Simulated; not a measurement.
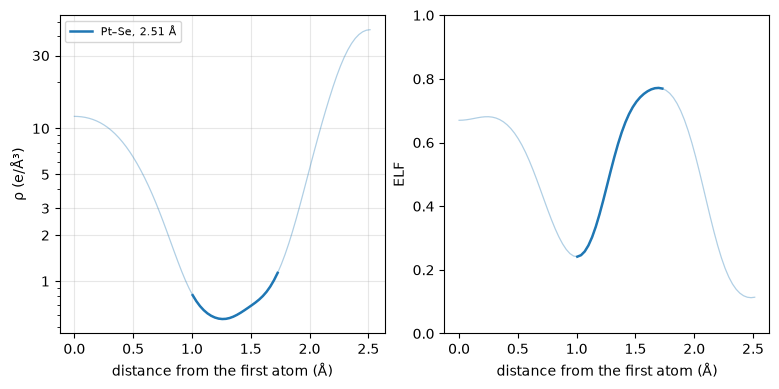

Figure. PtSe2 (slab). Valence electron density and ELF along straight lines between neighbouring atoms. Thin, pale parts lie inside the atomic spheres.

Not relaxed (largest force component 1.5 eV/Å).

Computed with DFT PBEsol, scalar-relativistic, plane waves, PAW.

The density is the valence pseudo-density of a PAW calculation; it isn't the true density close to the nuclei.

Q: What can be read from the curves?

A: Pt–Se (2.51 Å): the density is about 0.56 e/Å³ at the midpoint; the ELF is about 0.45 at the midpoint.

The PBEsol single point behind this (18 atoms in its input) needed 4.3 min of wall time on 2 threads of Arm Neoverse V2, with a peak memory of 3 GiB. The host was shared with other jobs. The program was a development build.
